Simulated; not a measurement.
Input file:

```
crystal:
  lattice:
    - [2.813, 0.0, 0.0]
    - [0.0, 2.813, 0.0]
    - [0.0, 0.0, 2.813]
  atoms:
    - { symbol: Be, position: [0.0, 0.0, 0.0] }
    - { symbol: Pd, position: [0.5, 0.5, 0.5] }
basis:
  ecutwfc: 500
  fft_grid_basis: typed
kpoints:
  mp_grid: { grid: [12, 12, 12] }
hamiltonian:
  xc: pbe
  pseudopotentials: { kind: paw }
scf:
  occupations: { method: gaussian, width: 0.05 }
  n_extra_bands: 6
output:
  forces: true
  stress: false
  eigenvalues: true
  bader: false
  write_density: false
  volumetric_format: npy
  band_densities:
    - { e_range: [-0.25, 0.25] }
    - { e_range: [-1.2, 0.0] }
    - { e_range: [0.0, 1.2] }
    - { e_range: [-9.7, -6.45] }
    - { e_range: [-6.45, -3.23] }
  dos:
    e_range: [-30, 8]
    de: 0.02
    method: { smearing: { sigma: 0.03, scheme: gaussian } }
    projected: { site_lists: { Be: [Be], Pd: [Pd] } }
checkpoint:
  read: start.run
  write: ck
  compress: false
  write_wavefunctions: false
  write_every: 100000
```

Launched as:

```sh
dft run input.yaml --threads 1 --pin off --max-ram 2560MiB --backend cpu --events-out ev --progress --plain --runs-dir out
```

The picture shows the conventional cell (a = 2.81 Å, b = 2.81 Å, c = 2.81 Å, α = 90.00°, β = 90.00°, γ = 90.00°).

Space group Pm-3m; the calculation finds a residual pressure of about 3 GPa at this fixed cell.

All numbers below come from DFT PBE, scalar-relativistic, plane waves, PAW.

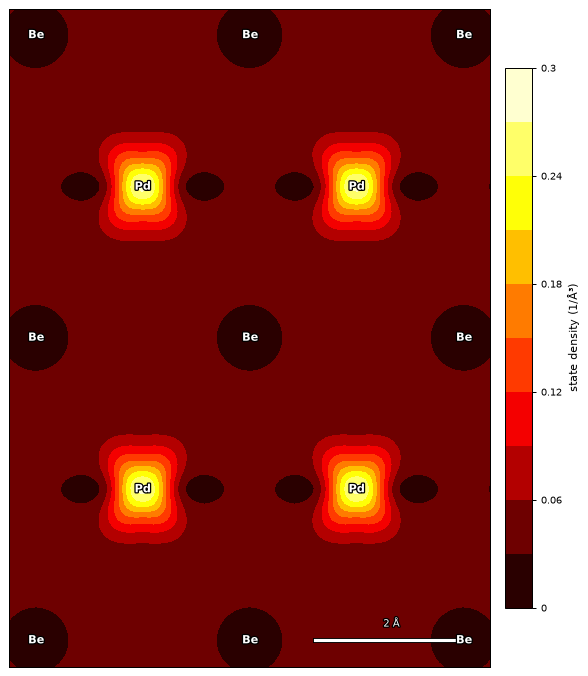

BePd. Density of the Kohn–Sham states from −9.7 to −6.5 eV about the Fermi level (the lower third of the occupied valence band), scaled to one electron a cell: a map on the (11̄0) plane of the conventional cell.

In a PAW calculation such maps are meaningful between the atoms, not at the nuclei.

Q: Which atoms and orbitals make up these states?

A: Löwdin projections on the PAW files' atomic orbitals give Be 2s (50 %) and Pd 4d (50 %). In space (atomic cells sized by Bader volumes) the density divides as Pd about 90 % and Be about 10 %. The two measures disagree here: the projection uses a minimal set of atomic orbitals, while the spatial cells share out diffuse density by volume.

The run took 3.8 s on 1 thread of Arm Neoverse N1 (shared host), peak memory 0.3 GiB.
